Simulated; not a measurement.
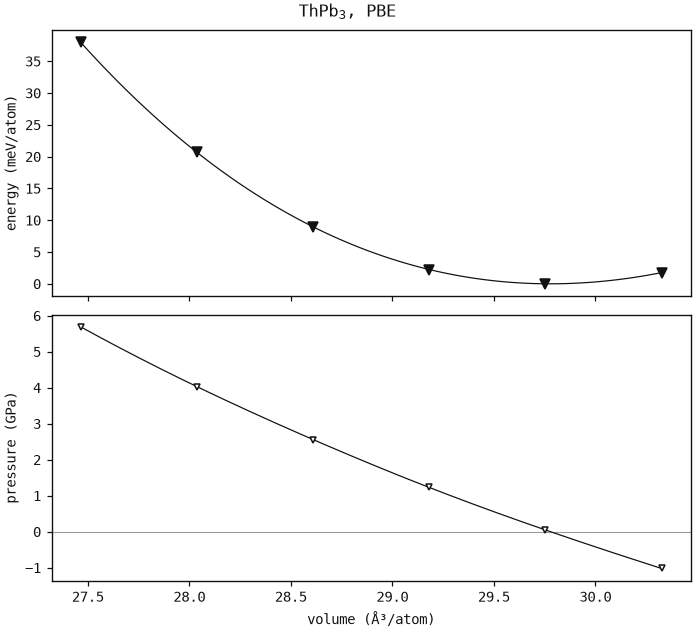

The figure shows the energy and pressure against volume for ThPb₃, space group Pm-3m (No. 221).

Cell as given: a = 4.855 Å, b = 4.855 Å, c = 4.855 Å, α = 90.00°, β = 90.00°, γ = 90.00°; 4 atoms.

Method: plane-wave DFT, no spin polarisation; energies at scaled volumes of the given cell, shape and fractions fixed, counted from the fit's minimum, third-order Birch-Murnaghan fit. Level: PBE.

- k mesh: 6×6×6
- occupations: Fermi–Dirac
- smearing width: 0.05 eV
- potentials: built-in PAW
- wave cutoff: 420 eV
- density cutoff: 1680 eV

Tabulate the plotted points.

| volume (Å³/atom) | energy (meV/atom) | pressure (GPa) |
| --- | --- | --- |
| 27.46 | 37.99 | 5.69 |
| 28.04 | 20.68 | 4.03 |
| 28.61 | 8.97 | 2.56 |
| 29.18 | 2.25 | 1.23 |
| 29.75 | 0.00 | 0.05 |
| 30.33 | 1.77 | −1.02 |

Caveats: spin-orbit coupling left out, heavy elements.

Cost: the PBE equation of state behind this (4 atoms in its input) took 16 s of wall time on 2 threads of Arm Neoverse V1. The host was shared, and the program was a development build.
